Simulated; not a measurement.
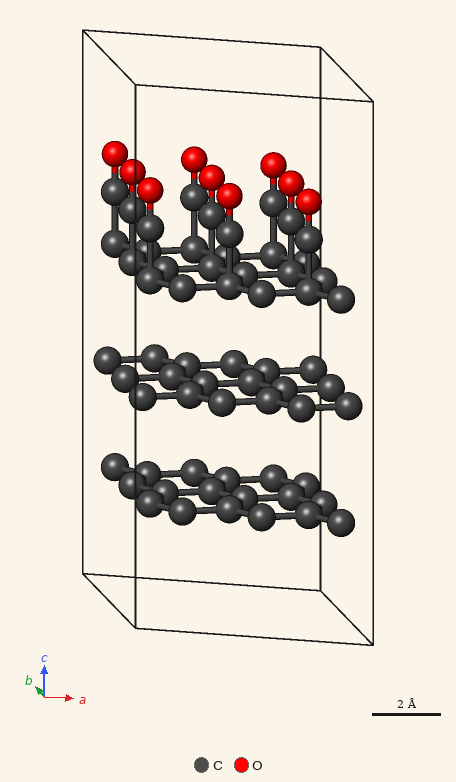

**Figure 1.** The input geometry (ball-and-stick view of the 3 × 3 repeat of the cell, with the vacuum cut short, seen slightly off an axis). An atom can appear more than once, as a periodic image. Near neighbours in the periodic cell (some may lie outside the picture): C has 3 C at 1.42 Å; C has 4 C at 1.42 to 1.58 Å; C has 1 C at 1.58 Å and 1 O at 1.15 Å; O has 1 C at 1.15 Å.

Geometry relaxation, with input and output: C7O (part 1 of 3)

The run: geometry relaxation of C7O (slab, 8 atoms in the cell). Method and program: DFT PBE+D3(BJ), scalar-relativistic, plane waves, PAW, no spin polarisation.

The structure derives from an entry of the Crystallography Open Database. The input holds or restrains some coordinates. It belongs to a series of runs on one base structure; here: CO put at a top C site.

**What the program printed**
```
Engine: dft, x86_64-unknown-linux-gnu
Pseudopotentials: kind: paw
Pseudopotential: C, paw, valence charge 4, recommended cutoff 420 eV (normal), C.paw
Pseudopotential: O, paw, valence charge 6, recommended cutoff 420 eV (normal), O.paw
Functional definition: PBE
  parameter kappa = 0.804
  parameter beta = 0.06672455060314922
  exchange = pbe_x(kappa = kappa, mu = beta*pi^2/3)
  correlation = pbe_c(beta = beta)
Crystal: 8 atoms, lattice volume = 141.730 Å³
Basis set: ecut = 420 eV, 2689 PW (Γ), exchange–correlation on 36×36×384 points (8 copies of the dense FFT grid, shifted against one another)
Bands: 25, of which v1, the nominal top of the filled ones, is band 17 counted from 1 (16 counted from 0)
Symmetry: 2 space group operations
Space group: Cm (ITA 8), of the structure as read, at distance tolerance 5.2e-5 Å
k-points: 43 of 144 (time reversal used)
Non-local potential: C, projectors of the file, l = 0: 2, l = 1: 2, l = 2: 1
Non-local potential: O, projectors of the file, l = 0: 2, l = 1: 2, l = 2: 1
PAW form: soft (Blöchl's): semilocal exchange-correlation on the pseudo side does not see the compensation charge
PAW one-centre angular grid: C, 110 points (default); XC on 64 Gauss nodes
PAW one-centre angular grid: O, 110 points (default); XC on 64 Gauss nodes
Initial density: superposition of atomic densities (neutral atoms: chi_scale 0, normalization atom), corrected by the library's trained network
Initial wavefunctions: pseudopotential atomic-orbital guess
Functional: x = pbe(κ = 0.804, μ = 0.2195149727645171), c = pbe(β = 0.06672455060314922)
SCF iter   1: F=—  HF=-2319.264684 eV  |F-HF|=—  |Δ(HF+E_count)|=         —  Δρ=1.43e-2  dr2=7.81e-1  ethr=1.77e-3  p=-0.084 e·Å  D=-1.07e-1 V/Å  ΔV_dip=2.89 eV  dr2_dipole=1.62e-1  V_vac-E_F(+/−)=7.23/4.34 eV  ⟨swp⟩=8.5  Hψ=6601  notcnv=0  defer=28
efield: sawtooth ramp at fractional position 0.9722 (placed from the atoms, in the widest stretch of the axis that holds none; the zero of the levels goes with the place), width 0.0400; the density the first Hamiltonian is built on has a dipole p = -0.084 e·Å; the dipole correction subtracts the counter field D = -1.07e-1 V/Å, which shifts the + side's vacuum level by +2.89 eV against the − side's; the planar-averaged density in the ramp window peaks in size at 2.3e-5 e/Å³
preconditioner: auto → LDOS  [insulator: Δε(μ)=0.208 eV  Ē_g=15.334 eV  σ=0.050 eV  W_gap=0.78  n_scr=18 (ndim 8)  ℏωp=18.2 eV  f_vac=0.533  D(μ)=1.30/eV (n_scr^D=10)  ε∞_Penn≈2.4  β→1.0]
SCF iter   2: F=—  HF=-2319.216484 eV  |F-HF|=—  |Δ(HF+E_count)|=   4.82e-2  Δρ=1.07e-2  dr2=3.75e-1  ethr=1.77e-3  p=-0.022 e·Å  D=-2.86e-2 V/Å  ΔV_dip=0.77 eV  dr2_dipole=8.60e-2  V_vac-E_F(+/−)=5.09/4.32 eV  ⟨swp⟩=3.1  Hψ=2212  notcnv=0  defer=84
SCF iter   3: F=—  HF=-2319.177501 eV  |F-HF|=—  |Δ(HF+E_count)|=   3.90e-2  Δρ=3.39e-3  dr2=3.31e-2  ethr=1.10e-3  p=-0.049 e·Å  D=-6.20e-2 V/Å  ΔV_dip=1.67 eV  dr2_dipole=5.32e-4  V_vac-E_F(+/−)=5.94/4.27 eV  ⟨swp⟩=2.4  Hψ=2031  notcnv=0  defer=87
SCF iter   4: F=—  HF=-2319.174639 eV  |F-HF|=—  |Δ(HF+E_count)|=   2.86e-3  Δρ=9.71e-4  dr2=1.64e-3  ethr=9.73e-5  p=-0.044 e·Å  D=-5.68e-2 V/Å  ΔV_dip=1.53 eV  dr2_dipole=1.85e-4  V_vac-E_F(+/−)=5.77/4.24 eV  ⟨swp⟩=2.2  Hψ=1580  notcnv=0  defer=103
SCF iter   5: F=—  HF=-2319.174555 eV  |F-HF|=—  |Δ(HF+E_count)|=   8.46e-5  Δρ=2.42e-4  dr2=1.22e-4  ethr=4.82e-6  p=-0.045 e·Å  D=-5.70e-2 V/Å  ΔV_dip=1.54 eV  dr2_dipole=1.57e-5  V_vac-E_F(+/−)=5.76/4.23 eV  ⟨swp⟩=2.0  Hψ=1582  notcnv=0  defer=103
SCF iter   6: F=—  HF=-2319.174558 eV  |F-HF|=—  |Δ(HF+E_count)|=   3.72e-6  Δρ=8.61e-5  dr2=4.03e-5  ethr=3.57e-7  p=-0.045 e·Å  D=-5.73e-2 V/Å  ΔV_dip=1.54 eV  dr2_dipole=1.75e-5  V_vac-E_F(+/−)=5.77/4.23 eV  ⟨swp⟩=2.0  Hψ=1502  notcnv=0  defer=103
SCF iter   7: F=-2319.174553 eV  HF=-2319.174561 eV  |F-HF|=8.04e-6  |Δ(HF+E_count)|=   2.38e-6  Δρ=3.75e-5  dr2=8.32e-6  ethr=6.62e-8  p=-0.045 e·Å  D=-5.73e-2 V/Å  ΔV_dip=1.54 eV  dr2_dipole=1.14e-6  V_vac-E_F(+/−)=5.77/4.23 eV  ⟨swp⟩=21.9  Hψ=11022  notcnv=0
SCF 1 converged in 7 iterations: F = -2319.174553 eV  dr2 = 8.32e-6
  greatest PAW one-centre occupation: 0.897 electrons in one spin orbital (limit 2), on the O atom at site 7 (counted from 0), in its partial waves of l = 0
relax step   1: F+E_penalty+E_count = -2319.17455259 eV  Δ(F+E_penalty+E_count) = +0.000e0 eV  max|allowed force component| = 5.085e0 eV/Å  Δτ_max = 0.0000 Å  (7 SCF iters, dr2 threshold 2.25e-5 eV, accepted)
Initial density: handed on by an earlier stage of this run
Initial wavefunctions: those handed on with the density
iter 1 solved again at ethr=1.53e-3 eV; its pass at ethr=3.10e-3 eV (dr2=5.21e-1 eV) is discarded
SCF iter   1: F=—  HF=-2320.021912 eV  |F-HF|=—  |Δ(HF+E_count)|=         —  Δρ=2.26e-2  dr2=5.38e-1  ethr=1.53e-3  p=-0.045 e·Å  D=-5.73e-2 V/Å  ΔV_dip=1.54 eV  dr2_dipole=2.99e-2  V_vac-E_F(+/−)=5.89/4.34 eV  ⟨swp⟩=1.0  Hψ=5360  notcnv=0  defer=67
efield: sawtooth ramp at fractional position 0.9722 (handed on by an earlier solve), width 0.0400; the density the first Hamiltonian is built on has a dipole p = -0.045 e·Å; the dipole correction subtracts the counter field D = -5.73e-2 V/Å, which shifts the + side's vacuum level by +1.54 eV against the − side's; the planar-averaged density in the ramp window peaks in size at 2.1e-6 e/Å³
preconditioner: auto → Resta (q_TF=auto, 2.151 Å⁻¹)  ε∞=2.4  [insulator: Δε(μ)=0.263 eV  Ē_g=15.235 eV  σ=0.050 eV  W_gap=1.00  n_scr=18 (ndim 8)  ℏωp=18.2 eV  f_vac=0.527  D(μ)=0.00/eV (n_scr^D=0)  ε∞_Penn≈2.4  vacuum switching on, ρ_ref=1.7e-2 e/Å³]
SCF iter   2: F=—  HF=-2320.011620 eV  |F-HF|=—  |Δ(HF+E_count)|=   1.03e-2  Δρ=1.40e-2  dr2=1.37e0  ethr=1.53e-3  p=-0.000 e·Å  D=-1.81e-4 V/Å  ΔV_dip=0.00 eV  dr2_dipole=4.46e-1  V_vac-E_F(+/−)=5.13/5.13 eV  ⟨swp⟩=2.9  Hψ=2192  notcnv=0  defer=84  recentre
preconditioner: auto → LDOS  [insulator: Δε(μ)=0.224 eV  Ē_g=15.113 eV  σ=0.050 eV  W_gap=0.80  n_scr=18 (ndim 8)  ℏωp=18.2 eV  f_vac=0.527  D(μ)=1.19/eV (n_scr^D=10)  ε∞_Penn≈2.4  β→1.0]
SCF iter   3: F=—  HF=-2319.931313 eV  |F-HF|=—  |Δ(HF+E_count)|=   8.03e-2  Δρ=1.32e-2  dr2=1.58e-1  ethr=1.53e-3  p=-0.050 e·Å  D=-6.32e-2 V/Å  ΔV_dip=1.70 eV  dr2_dipole=1.57e-2  V_vac-E_F(+/−)=5.94/4.24 eV  ⟨swp⟩=2.4  Hψ=1658  notcnv=0  defer=111
SCF iter   4: F=—  HF=-2319.908600 eV  |F-HF|=—  |Δ(HF+E_count)|=   2.27e-2  Δρ=2.15e-3  dr2=2.96e-2  ethr=4.64e-4  p=-0.040 e·Å  D=-5.07e-2 V/Å  ΔV_dip=1.37 eV  dr2_dipole=1.95e-4  V_vac-E_F(+/−)=5.92/4.55 eV  ⟨swp⟩=2.4  Hψ=2119  notcnv=0  defer=122
SCF iter   5: F=—  HF=-2319.903445 eV  |F-HF|=—  |Δ(HF+E_count)|=   5.15e-3  Δρ=9.84e-4  dr2=3.66e-3  ethr=8.71e-5  p=-0.047 e·Å  D=-6.02e-2 V/Å  ΔV_dip=1.62 eV  dr2_dipole=5.93e-4  V_vac-E_F(+/−)=5.86/4.24 eV  ⟨swp⟩=2.0  Hψ=1510  notcnv=0  defer=122
SCF iter   6: F=—  HF=-2319.903187 eV  |F-HF|=—  |Δ(HF+E_count)|=   2.58e-4  Δρ=4.23e-4  dr2=1.21e-3  ethr=1.08e-5  p=-0.046 e·Å  D=-5.82e-2 V/Å  ΔV_dip=1.57 eV  dr2_dipole=5.16e-4  V_vac-E_F(+/−)=5.86/4.29 eV  ⟨swp⟩=1.8  Hψ=1139  notcnv=0  defer=122
SCF iter   7: F=—  HF=-2319.903081 eV  |F-HF|=—  |Δ(HF+E_count)|=   1.05e-4  Δρ=1.52e-4  dr2=2.04e-4  ethr=3.56e-6  p=-0.043 e·Å  D=-5.53e-2 V/Å  ΔV_dip=1.49 eV  dr2_dipole=5.01e-5  V_vac-E_F(+/−)=5.80/4.31 eV  ⟨swp⟩=1.5  Hψ=1045  notcnv=0  defer=120
SCF iter   8: F=-2319.902965 eV  HF=-2319.903047 eV  |F-HF|=8.19e-5  |Δ(HF+E_count)|=   3.48e-5  Δρ=6.59e-5  dr2=5.66e-5  ethr=2.94e-7  p=-0.043 e·Å  D=-5.46e-2 V/Å  ΔV_dip=1.47 eV  dr2_dipole=2.89e-5  V_vac-E_F(+/−)=5.78/4.31 eV  ⟨swp⟩=20.9  Hψ=11739  notcnv=0
SCF 2 converged in 8 iterations: F = -2319.902965 eV  dr2 = 5.66e-5
  greatest PAW one-centre occupation: 0.895 electrons in one spin orbital (limit 2), on the O atom at site 7 (counted from 0), in its partial waves of l = 0
relax step   2: F+E_penalty+E_count = -2319.90296470 eV  Δ(F+E_penalty+E_count) = -7.284e-1 eV  max|allowed force component| = 3.027e0 eV/Å  Δτ_max = 0.1277 Å  (8 SCF iters, dr2 threshold 1.00e-4 eV, accepted)
[... from here on the SCF iterations and repeated set-up lines of each step are left out, up to the last step ...]
SCF 3 converged in 9 iterations: F = -2320.339174 eV  dr2 = 2.32e-5
relax step   3: F+E_penalty+E_count = -2320.33917426 eV  Δ(F+E_penalty+E_count) = -4.362e-1 eV  max|allowed force component| = 4.475e0 eV/Å  Δτ_max = 0.1845 Å  (9 SCF iters, dr2 threshold 1.00e-4 eV, accepted)
SCF 4 converged in 7 iterations: F = -2320.854453 eV  dr2 = 7.63e-6
relax step   4: F+E_penalty+E_count = -2320.85445253 eV  Δ(F+E_penalty+E_count) = -5.153e-1 eV  max|allowed force component| = 4.623e0 eV/Å  Δτ_max = 0.1975 Å  (7 SCF iters, dr2 threshold 1.00e-4 eV, accepted)
SCF 5 converged in 10 iterations: F = -2321.199805 eV  dr2 = 4.54e-5
relax step   5: F+E_penalty+E_count = -2321.19980541 eV  Δ(F+E_penalty+E_count) = -3.454e-1 eV  max|allowed force component| = 6.896e0 eV/Å  Δτ_max = 0.1951 Å  (10 SCF iters, dr2 threshold 1.00e-4 eV, accepted)
SCF 6 converged in 9 iterations: F = -2321.623080 eV  dr2 = 1.35e-5
relax step   6: F+E_penalty+E_count = -2321.62307960 eV  Δ(F+E_penalty+E_count) = -4.233e-1 eV  max|allowed force component| = 8.819e-1 eV/Å  Δτ_max = 0.1961 Å  (9 SCF iters, dr2 threshold 1.00e-4 eV, accepted)
SCF 7 converged in 6 iterations: F = -2321.788814 eV  dr2 = 1.65e-5
relax step   7: F+E_penalty+E_count = -2321.78881424 eV  Δ(F+E_penalty+E_count) = -1.657e-1 eV  max|allowed force component| = 2.834e-1 eV/Å  Δτ_max = 0.2000 Å  (6 SCF iters, dr2 threshold 4.86e-5 eV, accepted)
SCF 8 converged in 9 iterations: F = -2321.868892 eV  dr2 = 3.12e-8
relax step   8: F+E_penalty+E_count = -2321.86889181 eV  Δ(F+E_penalty+E_count) = -8.008e-2 eV  max|allowed force component| = 1.514e-1 eV/Å  Δτ_max = 0.2000 Å  (9 SCF iters, dr2 threshold 5.02e-6 eV, accepted)
SCF 9 converged in 10 iterations: F = -2321.905649 eV  dr2 = 2.84e-9
relax step   9: F+E_penalty+E_count = -2321.90564900 eV  Δ(F+E_penalty+E_count) = -3.676e-2 eV  max|allowed force component| = 9.595e-2 eV/Å  Δτ_max = 0.2000 Å  (10 SCF iters, dr2 threshold 2.37e-6 eV, accepted)
SCF 10 converged in 10 iterations: F = -2321.924895 eV  dr2 = 2.52e-9
relax step  10: F+E_penalty+E_count = -2321.92489528 eV  Δ(F+E_penalty+E_count) = -1.925e-2 eV  max|allowed force component| = 3.395e-2 eV/Å  Δτ_max = 0.2000 Å  (10 SCF iters, dr2 threshold 2.63e-6 eV, accepted)
SCF 11 converged in 11 iterations: F = -2321.935816 eV  dr2 = 4.03e-10
relax step  11: F+E_penalty+E_count = -2321.93581596 eV  Δ(F+E_penalty+E_count) = -1.092e-2 eV  max|allowed force component| = 8.941e-2 eV/Å  Δτ_max = 0.1949 Å  (11 SCF iters, accepted)
SCF 12 converged in 8 iterations: F = -2321.941637 eV  dr2 = 4.50e-7
relax step  12: F+E_penalty+E_count = -2321.94163749 eV  Δ(F+E_penalty+E_count) = -5.822e-3 eV  max|allowed force component| = 7.235e-2 eV/Å  Δτ_max = 0.1945 Å  (8 SCF iters, dr2 threshold 1.00e-6 eV, accepted)
SCF 13 converged in 10 iterations: F = -2321.938364 eV  dr2 = 2.58e-8
relax step  13: F+E_penalty+E_count = -2321.93836437 eV  Δ(F+E_penalty+E_count) = +3.273e-3 eV  max|allowed force component| = 8.857e-2 eV/Å  Δτ_max = 0.1953 Å  (10 SCF iters, dr2 threshold 3.43e-6 eV, rejected (line search))
SCF 14 converged in 12 iterations: F = -2321.943291 eV  dr2 = 6.78e-10
relax step  14: F+E_penalty+E_count = -2321.94329094 eV  Δ(F+E_penalty+E_count) = -1.653e-3 eV  max|allowed force component| = 7.110e-2 eV/Å  Δτ_max = 0.0958 Å  (12 SCF iters, accepted)
SCF 15 converged in 8 iterations: F = -2321.943663 eV  dr2 = 2.83e-9
relax step  15: F+E_penalty+E_count = -2321.94366343 eV  Δ(F+E_penalty+E_count) = -3.725e-4 eV  max|allowed force component| = 4.587e-2 eV/Å  Δτ_max = 0.0522 Å  (8 SCF iters, dr2 threshold 3.31e-6 eV, accepted)
SCF 16 converged in 9 iterations: F = -2321.943846 eV  dr2 = 3.47e-11
relax step  16: F+E_penalty+E_count = -2321.94384596 eV  Δ(F+E_penalty+E_count) = -1.825e-4 eV  max|allowed force component| = 8.351e-3 eV/Å  Δτ_max = 0.0349 Å  (9 SCF iters, accepted)
```

The PBE+D3(BJ) relaxation behind this (8 atoms in its input) needed 5 min of wall time on one thread of Intel Xeon Platinum 8488C (Sapphire Rapids), with a peak memory of 0.46 GiB. Launch command: `dft run input.yaml --threads 1 --pin off --max-ram 2560MiB --backend cpu --events-out ev --progress --plain --runs-dir out`. The host was shared with other jobs. The program was a development build.
